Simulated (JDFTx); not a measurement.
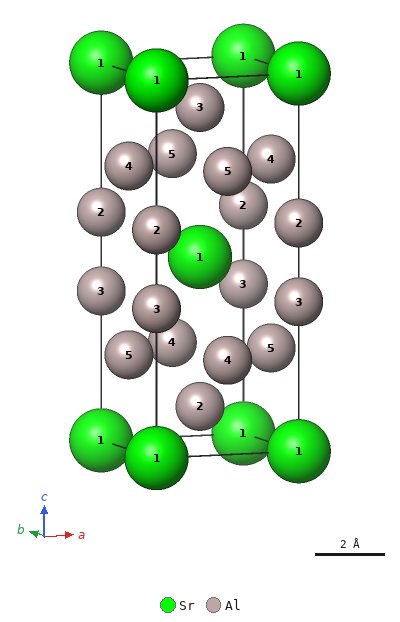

**Figure 1.** The starting structure (spheres-only view of the cell 2 times as large as that of the calculation, set on its symmetry axes, seen slightly off an axis; atoms are numbered from 1 in the order of the input). An atom can appear more than once, as a periodic image.

**SrAl$_{4}$: geometry relaxation (part 1 of 3)**

SrAl$_{4}$ (I4/mmm, 5 atoms in the cell), computed with Kohn-Sham DFT of a periodic cell, RPBE, PseudoDojo-SR-PBE-0.5-standard, no spin polarisation (JDFTx 1.7.0 (patched build)).

The structure derives from an entry of the Crystallography Open Database.

### Input
```
lattice \
   -4.1974596680     4.1974596680     4.1974596680 \
    4.1974596680    -4.1974596680     4.1974596680 \
   10.4724842375    10.4724842375   -10.4724842375
coords-type Cartesian
ion Sr     0.0000000000     0.0000000000     0.0000000000 1
ion Al     0.0000000000     0.0000000000    12.6566674400 1
ion Al     0.0000000000     0.0000000000     8.2883010350 1
ion Al     4.1974596680     0.0000000000     5.2362421187 1
ion Al     0.0000000000     4.1974596680     5.2362421187 1

ion-species pseudo/Sr.upf
ion-species pseudo/Al.upf
elec-cutoff 34 272
elec-ex-corr gga-x-rpbe gga-c-pbe
kpoint-folding 6 6 6
elec-smearing Fermi 0.0018374661
elec-n-bands 17
electronic-SCF nIterations 100 energyDiffThreshold 1e-09
electronic-minimize nIterations 30 energyDiffThreshold 1e-7
forces-output-coords Cartesian
lattice-minimize nIterations 40 energyDiffThreshold 1e-6

dump-name run.$VAR
dump End Ecomponents EigStats BandEigs Kpoints Forces Stress ElecDensity Dtot KEdensity
```

Hardware: 1 thread of Intel Xeon (Granite Rapids), 16 GiB of memory available, shared host.

Launch command:
```bash
jdftx -c 1 -i SrAl4.in -o SrAl4.out
```

### Output
```
*************** JDFTx 1.7.0 (patched build) ***************

Input parsed successfully to the following command list (including defaults):

basis kpoint-dependent
coords-type Cartesian
core-overlap-check vector
coulomb-interaction Periodic
davidson-band-ratio 1.1
dump End Forces ElecDensity KEdensity Dtot BandEigs EigStats Ecomponents Stress Kpoints
dump-name run.$VAR
elec-cutoff 34 272
elec-eigen-algo Davidson
elec-ex-corr gga-x-rpbe gga-c-pbe
elec-n-bands 17 1
elec-smearing Fermi 0.00183747
electronic-minimize  \
	dirUpdateScheme      FletcherReeves \
	linminMethod         DirUpdateRecommended \
	nIterations          30 \
	history              15 \
	knormThreshold       0 \
	maxThreshold         no \
	energyDiffThreshold  1e-07 \
	nEnergyDiff          2 \
	convergeAll          no \
	alphaTstart          1 \
	alphaTmin            1e-10 \
	updateTestStepSize   yes \
	alphaTreduceFactor   0.1 \
	alphaTincreaseFactor 3 \
	nAlphaAdjustMax      3 \
	wolfeEnergy          0.0001 \
	wolfeGradient        0.9 \
	abortOnFailedStep    no \
	fdTest               no
electronic-scf  \
	nIterations	100 \
	energyDiffThreshold	1e-09 \
	residualThreshold	1e-07 \
	mixFraction	0.5 \
	qMetric	0.8 \
	history	10 \
	nEigSteps	2 \
	eigDiffThreshold	1e-08 \
	mixedVariable	Density \
	qKerker	0.8 \
	qKappa	-1 \
	verbose	no \
	mixFractionMag	1.5
exchange-regularization WignerSeitzTruncated
fluid None
fluid-ex-corr lda-TF lda-PZ
fluid-gummel-loop 10 1.000000e-05
fluid-minimize  \
	dirUpdateScheme      PolakRibiere \
	linminMethod         DirUpdateRecommended \
	nIterations          100 \
	history              15 \
	knormThreshold       0 \
	maxThreshold         no \
	energyDiffThreshold  0 \
	nEnergyDiff          2 \
	convergeAll          no \
	alphaTstart          1 \
	alphaTmin            1e-10 \
	updateTestStepSize   yes \
	alphaTreduceFactor   0.1 \
	alphaTincreaseFactor 3 \
	nAlphaAdjustMax      3 \
	wolfeEnergy          0.0001 \
	wolfeGradient        0.9 \
	abortOnFailedStep    no \
	fdTest               no
fluid-solvent H2O 55.338 ScalarEOS \
	epsBulk 78.4 \
	pMol 0.92466 \
	epsInf 1.77 \
	Pvap 1.06736e-10 \
	sigmaBulk 4.62e-05 \
	Rvdw 2.61727 \
	Res 1.42 \
	tauNuc 343133 \
	poleEl 15 7 1
forces-output-coords Cartesian
ion Sr   0.000000000000000   0.000000000000000   0.000000000000000 1
ion Al  -0.000000000000000   0.000000000000000  12.656667439999996 1
ion Al   0.000000000000000   0.000000000000000   8.288301034999998 1
ion Al   4.197459668000000   0.000000000000000   5.236242118699999 1
ion Al   0.000000000000000   4.197459667999999   5.236242118699999 1
ion-species pseudo/Sr.upf
ion-species pseudo/Al.upf
ion-width 0
ionic-minimize  \
	dirUpdateScheme      L-BFGS \
	linminMethod         DirUpdateRecommended \
	nIterations          0 \
	history              15 \
	knormThreshold       0.0001 \
	maxThreshold         no \
	energyDiffThreshold  1e-06 \
	nEnergyDiff          2 \
	convergeAll          no \
	alphaTstart          1 \
	alphaTmin            1e-10 \
	updateTestStepSize   yes \
	alphaTreduceFactor   0.1 \
	alphaTincreaseFactor 3 \
	nAlphaAdjustMax      3 \
	wolfeEnergy          0.0001 \
	wolfeGradient        0.9 \
	abortOnFailedStep    no \
	fdTest               no
kpoint   0.000000000000   0.000000000000   0.000000000000  1.00000000000000
kpoint-folding 6 6 6
latt-move-scale 1 1 1
latt-scale 1 1 1
lattice  \
	  -4.197459668000000    4.197459668000000    4.197459668000000  \
	   4.197459668000000   -4.197459668000000    4.197459668000000  \
	  10.472484237500000   10.472484237500000  -10.472484237500000
lattice-minimize  \
	dirUpdateScheme      L-BFGS \
	linminMethod         DirUpdateRecommended \
	nIterations          40 \
	history              15 \
	knormThreshold       0 \
	maxThreshold         no \
	energyDiffThreshold  1e-06 \
	nEnergyDiff          2 \
	convergeAll          no \
	alphaTstart          1 \
	alphaTmin            1e-10 \
	updateTestStepSize   yes \
	alphaTreduceFactor   0.1 \
	alphaTincreaseFactor 3 \
	nAlphaAdjustMax      3 \
	wolfeEnergy          0.0001 \
	wolfeGradient        0.9 \
	abortOnFailedStep    no \
	fdTest               no
lcao-params -1 1e-06 0.00183747
pcm-variant GLSSA13
perturb-minimize  \
	nIterations            0 \
	algorithm              MINRES \
	residualTol            0.0001 \
	residualDiffThreshold  0.0001 \
	CGBypass               no \
	recomputeResidual      no
spintype no-spin
subspace-rotation-factor 1 yes
symmetries automatic
symmetry-threshold 0.0001

---------- Setting up symmetries ----------

Non-trivial transmission matrix:
[   1   0   0  ]
[   0   1   0  ]
[   1   1   1  ]
with reduced lattice vectors:
[      0.000000      8.394919      4.197460  ]
[      8.394919      0.000000      4.197460  ]
[      0.000000      0.000000    -10.472484  ]

Found 16 point-group symmetries of the bravais lattice
Found 16 space-group symmetries with basis
Applied RMS atom displacement 2.44944e-11 bohrs to make symmetries exact.

---------- Initializing the Grid ----------
R =
[     -4.19746      4.19746      4.19746  ]
[      4.19746     -4.19746      4.19746  ]
[      10.4725      10.4725     -10.4725  ]
unit cell volume = 738.045
G =
[ -8.17772e-18   0.748451   0.299985  ]
[   0.748451 -8.17772e-18   0.299985  ]
[   0.748451   0.748451 1.41873e-17  ]
Minimum fftbox size, Smin = [  92  92  92  ]
Chosen fftbox size, S = [  96  96  96  ]

---------- Initializing tighter grid for wavefunction operations ----------
R =
[     -4.19746      4.19746      4.19746  ]
[      4.19746     -4.19746      4.19746  ]
[      10.4725      10.4725     -10.4725  ]
unit cell volume = 738.045
G =
[ -8.17772e-18   0.748451   0.299985  ]
[   0.748451 -8.17772e-18   0.299985  ]
[   0.748451   0.748451 1.41873e-17  ]
Minimum fftbox size, Smin = [  64  64  64  ]
Chosen fftbox size, S = [  64  64  64  ]

---------- Exchange Correlation functional ----------
Initialized LibXC exchange functional 'Hammer, Hansen, and Norskov'
Initialized LibXC correlation functional 'Perdew, Burke & Ernzerhof'

---------- Setting up pseudopotentials ----------
Width of ionic core gaussian charges (only for fluid interactions / plotting) set to 0

Reading pseudopotential file 'pseudo/Sr.upf':
  'Sr' pseudopotential, 'PBE' functional
  Generated using ONCVPSP code by D. R. Hamann
  10 valence electrons, 3 orbitals, 6 projectors, 1001 radial grid points, with lMax = 2
    4S    l: 0   occupation:  2.0   eigenvalue: -1.503063
    4P    l: 1   occupation:  6.0   eigenvalue: -0.838698
    5S    l: 0   occupation:  2.0   eigenvalue: -0.129587
  Core radius for overlap checks: 1.50 bohrs.

Reading pseudopotential file 'pseudo/Al.upf':
  'Al' pseudopotential, 'PBE' functional
  Generated using ONCVPSP code by D. R. Hamann
  3 valence electrons, 2 orbitals, 6 projectors, 1001 radial grid points, with lMax = 2
    3S    l: 0   occupation:  2.0   eigenvalue: -0.284914
    3P    l: 1   occupation:  1.0   eigenvalue: -0.099668
  Core radius for overlap checks: 1.74 bohrs.

Initialized 2 species with 5 total atoms.

Folded 1 k-points by 6x6x6 to 216 k-points.

---------- Setting up k-points, bands, fillings ----------
Reduced to 30 k-points under symmetry.
Computing the number of bands and number of electrons
Calculating initial fillings.
nElectrons:  22.000000   nBands: 17   nStates: 30

----- Setting up reduced wavefunction bases (one per k-point) -----
average nbasis = 6989.153 , ideal nbasis = 6988.680

---------- Setting up ewald sum ----------
Optimum gaussian width for ewald sums = 2.823767 bohr.
Real space sum over 1573 unit cells with max indices [  5  5  6  ]
Reciprocal space sum over 4913 terms with max indices [  8  8  8  ]

---------- Allocating electronic variables ----------
Initializing wave functions:  linear combination of atomic orbitals
Sr pseudo-atom occupations:   s ( 2 2 )  p ( 6 )
Al pseudo-atom occupations:   s ( 2 )  p ( 1 )
	FillingsUpdate:  mu: +0.321960132  nElectrons: 22.000000
LCAOMinimize: Iter:   0  F: -39.1502932937721013  |grad|_K:  9.799e-04  alpha:  1.000e+00
	FillingsUpdate:  mu: +0.320829040  nElectrons: 22.000000
LCAOMinimize: Iter:   1  F: -39.1549737571691665  |grad|_K:  3.267e-04  alpha:  6.657e-01  linmin: -7.445e-04  cgtest: -2.768e-02
	FillingsUpdate:  mu: +0.319634749  nElectrons: 22.000000
[... 4 lines of inner loops ...]
LCAOMinimize: Iter:   4  F: -39.1553343794274511  |grad|_K:  1.491e-06  alpha:  4.492e-01  linmin:  3.728e-05  cgtest:  4.734e-03
	FillingsUpdate:  mu: +0.319681579  nElectrons: 22.000000
LCAOMinimize: Iter:   5  F: -39.1553343907973286  |grad|_K:  1.320e-07  alpha:  7.044e-01  linmin:  6.210e-04  cgtest: -4.720e-03
LCAOMinimize: Converged (|Delta F|<1.000000e-06 for 2 iters).

--------- Lattice Minimization ---------

-------- Electronic minimization -----------
Will mix electronic density at each iteration.
	FillingsUpdate:  mu: +0.319681579  nElectrons: 22.000000
	FillingsUpdate:  mu: +0.278111296  nElectrons: 22.000000
SCF: Cycle:  0   F: -39.301801094297062   dF: -1.465e-01   |Residual|: 5.591e-02   |deigs|: 4.778e-02
	FillingsUpdate:  mu: +0.272640720  nElectrons: 22.000000
SCF: Cycle:  1   F: -39.316129309522566   dF: -1.433e-02   |Residual|: 4.256e-02   |deigs|: 1.229e-02
	FillingsUpdate:  mu: +0.267480030  nElectrons: 22.000000
SCF: Cycle:  2   F: -39.323126561354478   dF: -6.997e-03   |Residual|: 2.099e-02   |deigs|: 2.375e-02
	FillingsUpdate:  mu: +0.269372818  nElectrons: 22.000000
SCF: Cycle:  3   F: -39.323979913992773   dF: -8.534e-04   |Residual|: 1.371e-02   |deigs|: 1.007e-02
	FillingsUpdate:  mu: +0.268624375  nElectrons: 22.000000
SCF: Cycle:  4   F: -39.324717544128390   dF: -7.376e-04   |Residual|: 1.433e-03   |deigs|: 5.477e-03
	FillingsUpdate:  mu: +0.268545270  nElectrons: 22.000000
SCF: Cycle:  5   F: -39.324751862501465   dF: -3.432e-05   |Residual|: 6.821e-04   |deigs|: 7.618e-04
	FillingsUpdate:  mu: +0.268576426  nElectrons: 22.000000
SCF: Cycle:  6   F: -39.324757155654829   dF: -5.293e-06   |Residual|: 2.422e-04   |deigs|: 5.075e-04
	FillingsUpdate:  mu: +0.268558006  nElectrons: 22.000000
SCF: Cycle:  7   F: -39.324759788067148   dF: -2.632e-06   |Residual|: 6.917e-05   |deigs|: 3.479e-04
	FillingsUpdate:  mu: +0.268561327  nElectrons: 22.000000
SCF: Cycle:  8   F: -39.324761067769629   dF: -1.280e-06   |Residual|: 4.451e-05   |deigs|: 3.836e-04
	FillingsUpdate:  mu: +0.268558741  nElectrons: 22.000000
SCF: Cycle:  9   F: -39.324761667174421   dF: -5.994e-07   |Residual|: 2.015e-05   |deigs|: 2.490e-04
	FillingsUpdate:  mu: +0.268558246  nElectrons: 22.000000
SCF: Cycle: 10   F: -39.324761936645018   dF: -2.695e-07   |Residual|: 4.883e-06   |deigs|: 1.691e-04
	FillingsUpdate:  mu: +0.268558066  nElectrons: 22.000000
SCF: Cycle: 11   F: -39.324762090504677   dF: -1.539e-07   |Residual|: 1.310e-05   |deigs|: 1.269e-04
	FillingsUpdate:  mu: +0.268557910  nElectrons: 22.000000
SCF: Cycle: 12   F: -39.324762152169086   dF: -6.166e-08   |Residual|: 1.582e-05   |deigs|: 1.355e-04
	FillingsUpdate:  mu: +0.268557825  nElectrons: 22.000000
SCF: Cycle: 13   F: -39.324762185516725   dF: -3.335e-08   |Residual|: 1.469e-05   |deigs|: 1.205e-04
	FillingsUpdate:  mu: +0.268557784  nElectrons: 22.000000
SCF: Cycle: 14   F: -39.324762199438929   dF: -1.392e-08   |Residual|: 1.223e-05   |deigs|: 7.568e-05
	FillingsUpdate:  mu: +0.268557712  nElectrons: 22.000000
SCF: Cycle: 15   F: -39.324762206132569   dF: -6.694e-09   |Residual|: 1.114e-05   |deigs|: 7.198e-05
	FillingsUpdate:  mu: +0.268557656  nElectrons: 22.000000
SCF: Cycle: 16   F: -39.324762209365900   dF: -3.233e-09   |Residual|: 1.034e-05   |deigs|: 6.347e-05
	FillingsUpdate:  mu: +0.268557607  nElectrons: 22.000000
SCF: Cycle: 17   F: -39.324762210954205   dF: -1.588e-09   |Residual|: 8.226e-06   |deigs|: 4.889e-05
	FillingsUpdate:  mu: +0.268557605  nElectrons: 22.000000
SCF: Cycle: 18   F: -39.324762211557712   dF: -6.035e-10   |Residual|: 8.491e-06   |deigs|: 5.028e-05
	FillingsUpdate:  mu: +0.268557461  nElectrons: 22.000000
SCF: Cycle: 19   F: -39.324762212151320   dF: -5.936e-10   |Residual|: 2.661e-06   |deigs|: 6.497e-05
SCF: Converged (|Delta E|<1.000000e-09 for 2 iters).

Setting wave functions to eigenvectors of Hamiltonian
# Lattice vectors:
R =
[     -4.19746      4.19746      4.19746  ]
[      4.19746     -4.19746      4.19746  ]
[      10.4725      10.4725     -10.4725  ]
unit cell volume = 738.045

# Strain tensor in Cartesian coordinates:
[            0            0            0  ]
[            0            0            0  ]
[            0            0            0  ]

# Stress tensor in Cartesian coordinates [Eh/a0^3]:
[ -1.05779e-05            0            0  ]
[            0 -1.05779e-05            0  ]
[            0            0 -0.000210531  ]

# Ionic positions in cartesian coordinates:
ion Sr   0.000000000000000   0.000000000000000  -0.000000000020002 1
ion Al   0.000000000000000   0.000000000000000  12.656667439980000 1
ion Al  -0.000000000000000   0.000000000000000   8.288301034980000 1
ion Al   4.197459667999999   0.000000000000000   5.236242118729998 1
ion Al   0.000000000000000   4.197459668000000   5.236242118729998 1

# Forces in Cartesian coordinates:
force Sr  -0.000000000000000   0.000000000000000  -0.000000000000000 1
force Al  -0.000000000000000   0.000000000000000   0.052489529189205 1
force Al  -0.000000000000000  -0.000000000000000  -0.052489529189205 1
force Al   0.000000000000000   0.000000000000000   0.000000000000000 1
force Al  -0.000000000000000  -0.000000000000000  -0.000000000000000 1

# Energy components:
   Eewald =      -31.8372335990562867
       EH =        6.9446377960155594
     Eloc =      -25.1274526573025696
      Enl =        6.6157051517192231
      Exc =      -12.6927979093655541
 Exc_core =        4.2337874126708801
       KE =       12.5390062008603032
-------------------------------------
     Etot =      -39.3243476044584384
       TS =        0.0004146076928840
-------------------------------------
        F =      -39.3247622121513203

LatticeMinimize: Iter:   0  F: -39.324762212151320  |grad|_K:  7.621e-02

#--- Lowdin population analysis ---
# oxidation-state Sr +1.812
# oxidation-state Al -0.528 -0.528 -0.211 -0.211

-------- Electronic minimization -----------
Will mix electronic density at each iteration.
	FillingsUpdate:  mu: +0.268557461  nElectrons: 22.000000
	FillingsUpdate:  mu: +0.266935013  nElectrons: 22.000000
SCF: Cycle:  0   F: -39.324040481940365   dF: +3.230e-03   |Residual|: 2.589e-02   |deigs|: 2.744e-04
	FillingsUpdate:  mu: +0.267357127  nElectrons: 22.000000
SCF: Cycle:  1   F: -39.328905733571517   dF: -4.865e-03   |Residual|: 1.028e-02   |deigs|: 2.092e-03
	FillingsUpdate:  mu: +0.267686395  nElectrons: 22.000000
SCF: Cycle:  2   F: -39.329785527453168   dF: -8.798e-04   |Residual|: 2.092e-03   |deigs|: 1.389e-03
	FillingsUpdate:  mu: +0.267688088  nElectrons: 22.000000
SCF: Cycle:  3   F: -39.329789477480958   dF: -3.950e-06   |Residual|: 7.126e-04   |deigs|: 1.239e-04
	FillingsUpdate:  mu: +0.267716288  nElectrons: 22.000000
SCF: Cycle:  4   F: -39.329792647309453   dF: -3.170e-06   |Residual|: 1.893e-04   |deigs|: 1.006e-04
	FillingsUpdate:  mu: +0.267709659  nElectrons: 22.000000
SCF: Cycle:  5   F: -39.329792946821577   dF: -2.995e-07   |Residual|: 8.883e-05   |deigs|: 2.918e-05
	FillingsUpdate:  mu: +0.267708562  nElectrons: 22.000000
SCF: Cycle:  6   F: -39.329793069324481   dF: -1.225e-07   |Residual|: 4.886e-05   |deigs|: 2.231e-05
	FillingsUpdate:  mu: +0.267707329  nElectrons: 22.000000
SCF: Cycle:  7   F: -39.329793129136768   dF: -5.981e-08   |Residual|: 2.411e-05   |deigs|: 2.026e-05
	FillingsUpdate:  mu: +0.267706136  nElectrons: 22.000000
SCF: Cycle:  8   F: -39.329793146622400   dF: -1.749e-08   |Residual|: 1.874e-05   |deigs|: 2.288e-05
	FillingsUpdate:  mu: +0.267706756  nElectrons: 22.000000
SCF: Cycle:  9   F: -39.329793161951180   dF: -1.533e-08   |Residual|: 5.757e-06   |deigs|: 2.199e-05
	FillingsUpdate:  mu: +0.267706626  nElectrons: 22.000000
SCF: Cycle: 10   F: -39.329793165864807   dF: -3.914e-09   |Residual|: 2.021e-06   |deigs|: 1.759e-05
	FillingsUpdate:  mu: +0.267706674  nElectrons: 22.000000
SCF: Cycle: 11   F: -39.329793169061382   dF: -3.197e-09   |Residual|: 4.525e-06   |deigs|: 3.528e-05
	FillingsUpdate:  mu: +0.267706617  nElectrons: 22.000000
SCF: Cycle: 12   F: -39.329793170161672   dF: -1.100e-09   |Residual|: 3.513e-06   |deigs|: 1.749e-05
	FillingsUpdate:  mu: +0.267706507  nElectrons: 22.000000
SCF: Cycle: 13   F: -39.329793170908538   dF: -7.469e-10   |Residual|: 7.917e-07   |deigs|: 2.507e-05
	FillingsUpdate:  mu: +0.267706506  nElectrons: 22.000000
SCF: Cycle: 14   F: -39.329793171132089   dF: -2.236e-10   |Residual|: 1.077e-06   |deigs|: 1.110e-05
SCF: Converged (|Delta E|<1.000000e-09 for 2 iters).
```

Run time: the RPBE cell relaxation behind this (5 atoms in its input) took 16 min of wall time on one thread of Intel Xeon 6975P-C (Granite Rapids). The machine was shared with other jobs, which can slow a run.
